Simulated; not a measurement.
Read the following structure.

```cif
data_structure
_symmetry_space_group_name_H-M 'P 1'
_symmetry_Int_Tables_number 1
_cell_length_a 5.6859
_cell_length_b 5.6859
_cell_length_c 5.6859
_cell_angle_alpha 90.000
_cell_angle_beta 90.000
_cell_angle_gamma 90.000
_cell_volume 183.82
loop_
_atom_site_label
_atom_site_type_symbol
_atom_site_fract_x
_atom_site_fract_y
_atom_site_fract_z
_atom_site_occupancy
Ca1 Ca 0.00000 0.00000 0.00000 1
Se1 Se 0.50000 0.00000 0.00000 1
Ca2 Ca 0.00000 0.50000 0.50000 1
Se2 Se 0.50000 0.50000 0.50000 1
Ca3 Ca 0.50000 0.00000 0.50000 1
Se3 Se 0.00000 0.00000 0.50000 1
Ca4 Ca 0.50000 0.50000 0.00000 1
Se4 Se 0.00000 0.50000 0.00000 1
```

Before looking at a picture, describe the arrangement of atoms.

Answer. Formula: CaSe. It is face-centred cubic, space group Fm-3m (No. 225). The structure is of the kind named rock salt (NaCl type). In the cell are 4 Ca, 4 Se, which makes 4 formula units. Ca is coordinated by six Se in an octahedral arrangement at 2.84 Å. Se sits among six Ca in an octahedral arrangement at 2.84 Å. The bonds build a three-dimensional framework.

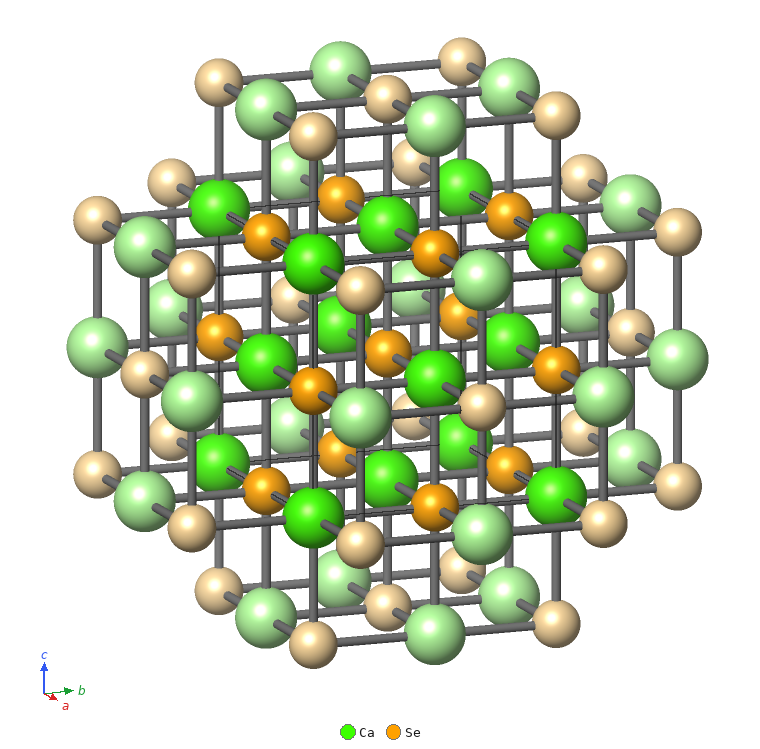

The crystal in a ball-and-stick representation, seen slightly off an axis. Thin lines show the conventional unit cell, with boundary atoms drawn in all their periodic places. The bonded neighbours beyond the faces are included, in fainter colours. Colours: calcium green, selenium orange.

The structure comes from a structure as deposited in the Crystallography Open Database. It was relaxed with DFT PBEsol, scalar-relativistic, plane waves, PAW under a constraint or pressure on the cell, so some stress remains.

At this level of theory the cell isn't at rest (compressed, at 6 GPa), so its distances can differ from those at equilibrium, the more so the softer the solid.

The PBEsol cell relaxation behind this (2 atoms in its input) took 17 s (wall time) on one thread (processor not recorded). Launch command: `dft run input.yaml --threads 1 --pin off --max-ram 1228MiB --backend cpu --events-out ev --progress --plain --runs-dir out`. The program was a development build.
